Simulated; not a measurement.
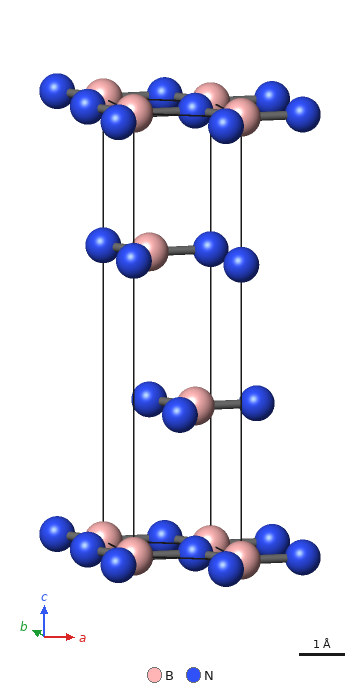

This is a symmetric starting cell of BN. Style: ball-and-stick. Shown: the conventional cell (3 times the calculation's cell), slightly off an axis. Lengths and directions refer to the drawn axes.

Computed with DFT PBE, scalar-relativistic, plane waves, PAW. (plane-wave cutoff 420 eV; k-point mesh 12 × 12 × 12; occupations gaussian; smearing width 0.02 eV; no spin polarisation)

The variant: The cell is strained by +7.7 % along c and −1.3 % across it (volume +4.9 %) and atoms are displaced by 0.27 Å relative to the cell: B 0.27 Å along −c, N 0.27 Å along +c. No relaxation follows. The starting cell wasn't computed here and needn't be at equilibrium, so the pressure needn't be due to the change alone.

Question: What does the calculation give for the changed structure?

Answer: The pressure is −4.9 GPa (not all of it need come from the change, since the unchanged cell can be under pressure at this level too). The principal stresses (compression positive) are −39.1 GPa along c and 12.2 GPa across it. The largest forces, 7.3 eV/Å, act on B and N; on the N atom it points along −c. The forces point straight back along the displacements (cosine −1.00). Among the bonded contacts that change: B–N 1.445 → 1.525 Å. The space group stays R3m (No. 160).

Drawn alike, the variant:

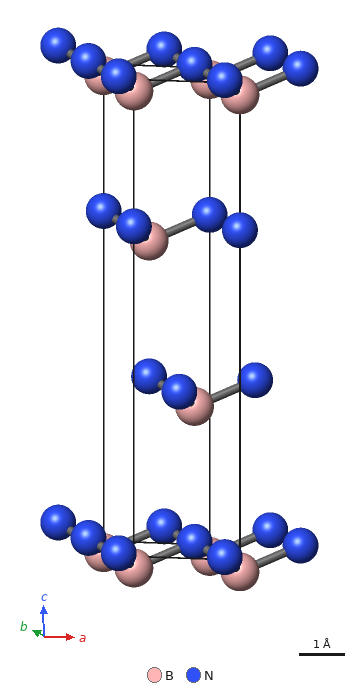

The PBE single point behind this (2 atoms in its input) took 4.7 s on one thread (processor not recorded). The program was a development build.
